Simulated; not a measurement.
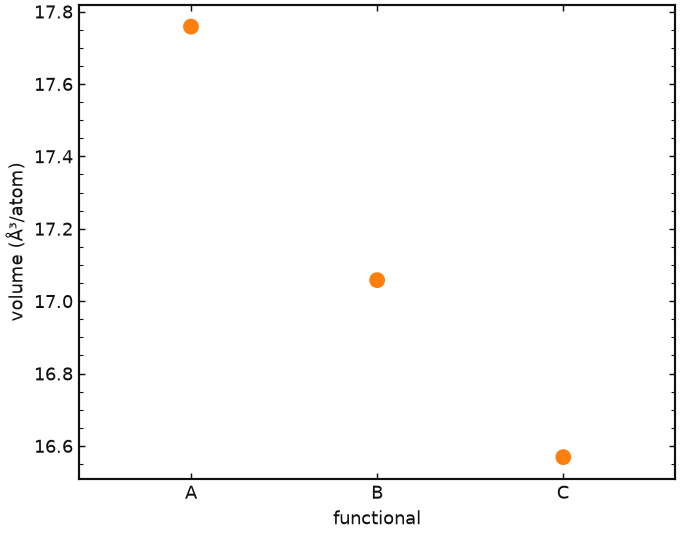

The figure shows the volume by functional for ScS, space group Fm-3m (No. 225). The labels are replaced by letters. In alphabetical order the cases are: LDA; PBE; PBE+D3(BJ).

Cell as given: a = 3.653 Å, b = 3.653 Å, c = 3.653 Å, α = 60.00°, β = 60.00°, γ = 60.00°; 2 atoms.

Computed with an electronic-structure code: volume and cell lengths of one structure relaxed by several density functionals; plane waves with PAW datasets, Γ-centred k mesh. All runs: no spin polarisation.

- occupations: Gaussian
- smearing width: 0.1 eV

The space group named is that of the starting cell.

Q: Which letter stands for which functional?

A: A: PBE (17.8 Å³/atom); B: PBE+D3(BJ) (17.1 Å³/atom); C: LDA (16.6 Å³/atom).

Keep in mind: no spin polarisation, a magnetic state may lie lower.

Run times: 3 of the runs behind this (inputs of 2 atoms) took 13 to 17 s of wall time each, on one thread of Arm Neoverse V1. The hosts were shared, so the times are rough. The program was a development build.
